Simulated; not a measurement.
# Band-structure calculation, with input and output: GaGeTe

GaGeTe (6 atoms in the cell), computed with DFT, r2SCAN, plane waves, PAW, no spin polarisation.

The structure derives from a Materials Project entry. The geometry comes from this level: r2scan-rvv10 (a point of a series of strains). Figures and captions count atoms from 1; the log counts them from 0 in places.

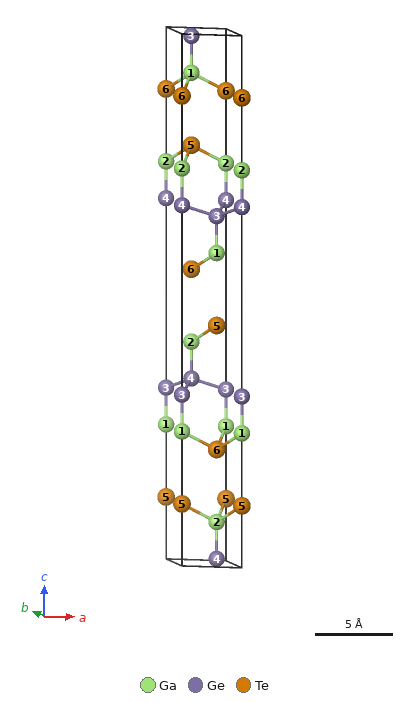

The structure (ball-and-stick view of the cell 3 times as large as that of the calculation, set on its symmetry axes, seen slightly off an axis; atoms are numbered from 1 in the order of the input).

**The input**
```yaml
crystal:
  lattice:
    - [2.0270886691, 1.1703401888, 11.6680980024]
    - [-2.0270886691, 1.1703401888, 11.6680980024]
    - [0.0, -2.3406803776, 11.6680980024]
  atoms:
    - { symbol: Ga, position: [0.2527232845, 0.2527232845, 0.2527232845] }
    - { symbol: Ga, position: [0.7472767155, 0.7472767155, 0.7472767155] }
    - { symbol: Ge, position: [0.3219938791, 0.3219938791, 0.3219938791] }
    - { symbol: Ge, position: [0.6780061209, 0.6780061209, 0.6780061209] }
    - { symbol: Te, position: [0.1165251797, 0.1165251797, 0.1165251797] }
    - { symbol: Te, position: [0.8834748203, 0.8834748203, 0.8834748203] }
kpoints:
  mp_grid: { grid: [8, 8, 8] }
  band_path:
    path:
      - [0.0, 0.0, 0.0]
      - [0.5, 0.5, 0.5]
      - [0.8266262633, 0.1733737367, 0.5]
      - [0.5, -0.1733737367, 0.1733737367]
      - [0.5, 0.0, 0.0]
      - [0.3366868684, -0.3366868684, 0.0]
      - [0.6633131316, 0.0, 0.3366868684]
      - [0.5, 0.0, 0.5]
    npoints: 1
hamiltonian:
  xc: r2scan
scf:
  occupations: { method: fixed }
  n_extra_bands: 5
output:
  forces: true
  stress: true
  eigenvalues: true
```

Run as:
```bash
dft run input.yaml --threads 4 --pin off --max-ram 4608MiB --backend cpu --events-out ev --progress --plain --runs-dir out
```

**Log**
```
basis.fft_grid_basis auto: the FFT boxes are laid along the combinations [[1, 0, -1], [0, 1, -1], [0, 0, 1]] of the cell's own vectors, 4.054, 4.054 and 11.901 Å long. The dense box has 30×30×90 points. Along the cell's own vectors, as sized, it would have 90×90×90, 9.00 times as many. Of the 12 symmetry operations that the crystal satisfies within crystal.symmetry.tolerance (time reversal apart; of a slab, those that keep its plane) the dense box along the cell's own vectors carries 12, and the one as laid loses 8 of those. basis.fft_grid_basis: typed keeps the cell's own vectors: state it where this run's energies or levels are differenced outside the engine with another run's, or held beside a run that keeps those vectors.
scf.n_extra_bands = 5 over 43 filled bands (N_el = 86.0): the run solves 48 bands
Engine: dft, aarch64-unknown-linux-gnu
Pseudopotentials: kind: paw
Pseudopotential: Ga, paw, valence charge 13, recommended cutoff 500 eV (meta_gga), Ga.paw
Pseudopotential: Ge, paw, valence charge 14, recommended cutoff 500 eV (meta_gga), Ge.paw
Pseudopotential: Te, paw, valence charge 16, recommended cutoff 500 eV (meta_gga), Te.paw
Functional definition: r2SCAN
  parameter k0 = 0.174
  parameter k1 = 0.065
  parameter a1 = 4.9479
  exchange = r2scan_x(k0 = k0, k1 = k1, a1 = a1)
  correlation = r2scan_c
Crystal: 6 atoms, lattice volume = 166.087 Å³
Basis set: ecut = 500 eV, 4219 PW (Γ), FFT grids on a1−a3, a2−a3, a3, exchange–correlation on 120×120×360 points (64 copies of the dense FFT grid, shifted against one another)
Bands: 48, of which v1, the nominal top of the filled ones, is band 43 counted from 1 (42 counted from 0)
Symmetry: 12 space group operations
Space group: R-3m (ITA 166), of the structure as read, at distance tolerance 5.5e-5 Å
k-points: 65 of 512
Non-local potential: Ga, projectors of the file, l = 0: 2, l = 1: 2, l = 2: 3, l = 3: 1
Non-local potential: Ge, projectors of the file, l = 0: 2, l = 1: 2, l = 2: 3, l = 3: 1
Non-local potential: Te, projectors of the file, l = 0: 2, l = 1: 2, l = 2: 2, l = 3: 2
PAW form: soft (Blöchl's): semilocal exchange-correlation on the pseudo side does not see the compensation charge
PAW frozen core: Ga, regenerated for the run's functional (the file was generated under x = pbe(κ = 0.804, μ = 0.2195149727645171), c = pbe(β = 0.06672455060314922))
PAW frozen core: Ge, regenerated for the run's functional (the file was generated under x = pbe(κ = 0.804, μ = 0.2195149727645171), c = pbe(β = 0.06672455060314922))
PAW frozen core: Te, regenerated for the run's functional (the file was generated under x = pbe(κ = 0.804, μ = 0.2195149727645171), c = pbe(β = 0.06672455060314922))
PAW one-centre angular grid: Ga, 590 points (default); XC on 160 Gauss nodes
PAW one-centre angular grid: Ge, 590 points (default); XC on 160 Gauss nodes
PAW one-centre angular grid: Te, 590 points (default); XC on 160 Gauss nodes
Initial density: superposition of atomic densities (neutral atoms: chi_scale 0, normalization atom), corrected by the library's trained network
Initial wavefunctions: pseudopotential atomic-orbital guess
Functional: x = r2scan, c = r2scan; τ floored in thin density (d = 2e-4 eV/Å³)
SCF iter   1: F=—  HF=-30177.740837 eV  |F-HF|=—  |Δ(HF+E_count)|=         —  Δρ=6.84e-3  dr2=3.30e-2  dr2_τ=1.03e-2  ethr=1.77e-3  ⟨swp⟩=5.0  Hψ=10242  notcnv=0  defer=184
preconditioner: auto → Resta (q_TF=auto, 2.445 Å⁻¹)  ε∞=3.4  [insulator: Δε(μ)=0.506 eV  Ē_g=12.677 eV  n_scr=44 (ndim 8)  ℏωp=19.5 eV  f_vac=0.086  ε∞_Penn≈3.4]
SCF iter   2: F=—  HF=-30177.766598 eV  |F-HF|=—  |Δ(HF+E_count)|=   2.58e-2  Δρ=1.95e-3  dr2=6.33e-3  dr2_τ=1.07e-4  ethr=3.84e-5  ⟨swp⟩=3.0  Hψ=6173  notcnv=0  defer=195
SCF iter   3: F=—  HF=-30177.765898 eV  |F-HF|=—  |Δ(HF+E_count)|=   7.00e-4  Δρ=1.52e-3  dr2=2.14e-3  dr2_τ=1.87e-5  ethr=7.36e-6  ⟨swp⟩=2.0  Hψ=4682  notcnv=0  defer=195
SCF iter   4: F=—  HF=-30177.766107 eV  |F-HF|=—  |Δ(HF+E_count)|=   2.08e-4  Δρ=5.07e-4  dr2=3.46e-4  dr2_τ=4.31e-6  ethr=2.48e-6  ⟨swp⟩=3.0  Hψ=5980  notcnv=0  defer=195
SCF iter   5: F=—  HF=-30177.766055 eV  |F-HF|=—  |Δ(HF+E_count)|=   5.12e-5  Δρ=9.95e-5  dr2=1.31e-5  dr2_τ=2.30e-7  ethr=4.03e-7  ⟨swp⟩=2.0  Hψ=5200  notcnv=0  defer=133
SCF iter   6: F=—  HF=-30177.766108 eV  |F-HF|=—  |Δ(HF+E_count)|=   5.22e-5  Δρ=3.14e-5  dr2=1.89e-6  dr2_τ=1.93e-8  ethr=1.53e-8  ⟨swp⟩=2.0  Hψ=4548  notcnv=0  defer=75
SCF iter   7: F=—  HF=-30177.766109 eV  |F-HF|=—  |Δ(HF+E_count)|=   1.35e-6  Δρ=9.19e-6  dr2=4.75e-7  dr2_τ=2.76e-9  ethr=2.20e-9  ⟨swp⟩=2.0  Hψ=5202  notcnv=0  defer=76
SCF iter   8: F=-30177.766109 eV  HF=-30177.766109 eV  |F-HF|=7.78e-9  |Δ(HF+E_count)|=   2.38e-8  Δρ=3.31e-6  dr2=2.45e-8  dr2_τ=2.55e-10  ethr=1.16e-10  ⟨swp⟩=10.0  Hψ=16120  notcnv=0
SCF 1 converged in 8 iterations: F = -30177.766109 eV  dr2 = 2.45e-8
  greatest PAW one-centre occupation: 0.998 electrons in one spin orbital (limit 2), on the Ge atom at site 3 (counted from 0), in its partial waves of l = 2
NSCF: frozen V_eff on 8 k-points
SCF converged after 8 iterations
Free energy (F): -30177.766109 eV
Harris-Foulkes:  -30177.766109 eV  (|F-HF|=7.78e-9)
Internal energy: -30177.766109 eV  (E = F + TS)
E sigma→0 (E₀):  -30177.766109 eV
Fermi energy:    7.721267 eV
--- Per-component energies (eV) ---
  E_band       = -1067.532547
  E_kinetic    = 812.214533
  E_local      = -12802.084955  (includes V_loc(G=0)·N_el)
  E_nonlocal   = 1072.146891
  E_hartree    = 6291.148350
  E_xc         = -492.830023
  E_vxc        = -477.455563  (∫ρ·V_xc dr)
  E_paw        = -17447.790756  (= ΣΔE_a)
  E_vpaw       = -2282.209975  (= ΣTr[D̂ρ^β])
  E_aug_tail   = -0.000134  (compensation charges beyond the density's cutoff)
  E_vtau       = 27.560972  (kinetic-family band-sum trace: ∫τ·v_τ [+ j·A + Jᵃ·Aᵃ] dr)
  E_ewald      = -7607.662055
  E_core_change = -2.907960  (= ΣΔE_core)
  E_smearing   = -0.000000  (= −TS)
  E_closure    = -0.000000  (closes the sum)
  Σ components = -30177.766109   (vs F -30177.766109, Δ=0.00e0)
--- Forces (eV/Å), atoms counted from 1 ---
  atom   1  Ga     0.00000000     0.00000000    -0.00903952
  atom   2  Ga     0.00000000    -0.00000000     0.00903952
  atom   3  Ge     0.00000000    -0.00000000    -0.00177406
  atom   4  Ge     0.00000000     0.00000000     0.00177406
  atom   5  Te    -0.00000000     0.00000000    -0.01968513
  atom   6  Te     0.00000000    -0.00000000     0.01968513
  max |Σ_I F_I| component: 6.94e-18 eV/Å
--- Stress (GPa, compression-positive) ---
        0.675179       0.000000       0.000000
        0.000000       0.675179      -0.000000
        0.000000      -0.000000       0.839210
  P = ⅓ Tr σ = 0.7299 GPa (7.299 kbar)
--- Band table (eV; the first three rows and the last of 65) ---
  k-point 0: bands = ["-30.2963", "-30.2963", "-30.2962", "-30.2962", "-30.2361", "-30.2361", "-30.2353", "-30.2353", "-30.2143", "-30.2139", "-17.6591", "-17.6591", "-17.5890", "-17.5890", "-17.5404", "-17.5110", "-17.4175", "-17.4175", "-17.3955", "-17.3955", "-8.1702", "-8.1702", "-8.1700", "-8.1700", "-8.1584", "-8.1472", "-8.0998", "-8.0998", "-8.0995", "-8.0995", "-5.6625", "-5.3727", "-4.3841", "0.5353", "1.8971", "5.0384", "6.2060", "6.2060", "6.4196", "6.4196", "6.5361", "6.8962", "6.8962", "8.3616", "9.3342", "9.6175", "10.4574", "10.4574"]
  k-point 1: bands = ["-30.2963", "-30.2962", "-30.2957", "-30.2956", "-30.2363", "-30.2362", "-30.2356", "-30.2354", "-30.2140", "-30.2136", "-17.6645", "-17.6616", "-17.5838", "-17.5789", "-17.5439", "-17.5069", "-17.4291", "-17.4271", "-17.3893", "-17.3866", "-8.1843", "-8.1832", "-8.1669", "-8.1667", "-8.1509", "-8.1414", "-8.1030", "-8.1028", "-8.1002", "-8.0998", "-5.4981", "-5.2177", "-4.2173", "0.5364", "1.9829", "4.4389", "5.0232", "5.2058", "5.9020", "6.1049", "6.1368", "6.6492", "6.8146", "9.3431", "9.7365", "10.1238", "10.4504", "10.8525"]
  k-point 2: bands = ["-30.2962", "-30.2961", "-30.2941", "-30.2941", "-30.2367", "-30.2363", "-30.2361", "-30.2354", "-30.2131", "-30.2128", "-17.6732", "-17.6623", "-17.5814", "-17.5585", "-17.5534", "-17.4917", "-17.4470", "-17.4370", "-17.3871", "-17.3758", "-8.2096", "-8.2084", "-8.1592", "-8.1590", "-8.1416", "-8.1337", "-8.1093", "-8.1089", "-8.1007", "-8.1003", "-5.0390", "-4.7911", "-3.7367", "0.3397", "1.9103", "2.8106", "3.7780", "3.9247", "5.3448", "5.5049", "5.7116", "6.1513", "6.6612", "8.9788", "9.3471", "9.8663", "10.5262", "11.3503"]
  k-point 64: bands = ["-30.2963", "-30.2963", "-30.2962", "-30.2962", "-30.2361", "-30.2361", "-30.2353", "-30.2353", "-30.2143", "-30.2139", "-17.6591", "-17.6591", "-17.5890", "-17.5890", "-17.5404", "-17.5110", "-17.4175", "-17.4175", "-17.3955", "-17.3955", "-8.1702", "-8.1702", "-8.1701", "-8.1701", "-8.1585", "-8.1471", "-8.0998", "-8.0998", "-8.0995", "-8.0995", "-5.5804", "-5.4880", "-4.3348", "0.2796", "2.6496", "3.9320", "6.2867", "6.2867", "6.3110", "6.3110", "6.9274", "6.9274", "7.7213", "8.2240", "8.8580", "9.5752", "10.4780", "10.4780"]
```

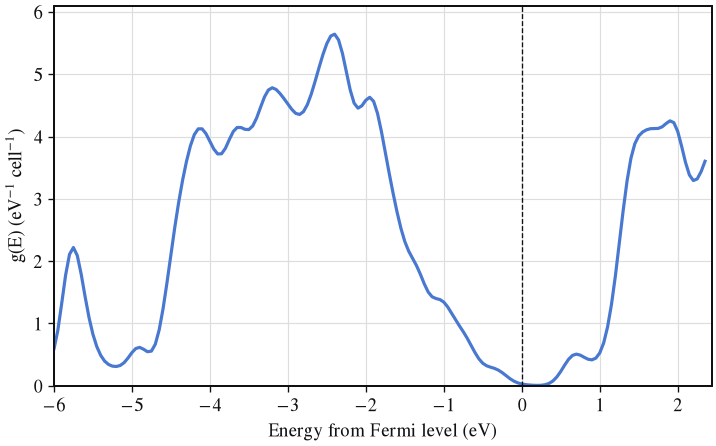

Density of states (the curve is built from the levels of the k mesh with Gaussians 0.3 eV wide, which also blur the band edges), with energies from the Fermi level. The curves stop near 2.4 eV above the Fermi level, where the computed bands end. Small ripples come from the finite k-point mesh.

**Results in brief**

```csv
quantity,value
outcome,converged
space group (tolerance 0.01 Å),R-3m (166)
electrons treated,86
free energy,−30177.7661 eV
Fermi energy,7.721 eV
gap on the k-point mesh,0.50 eV
pressure,0.73 GPa
largest force (length of the vector),0.020 eV/Å
hardware,"4 threads of Arm Neoverse V1, 24 GiB of memory available, shared host"
wall time,21 s (CPU time 82 s)
peak memory,1.1 GiB
```
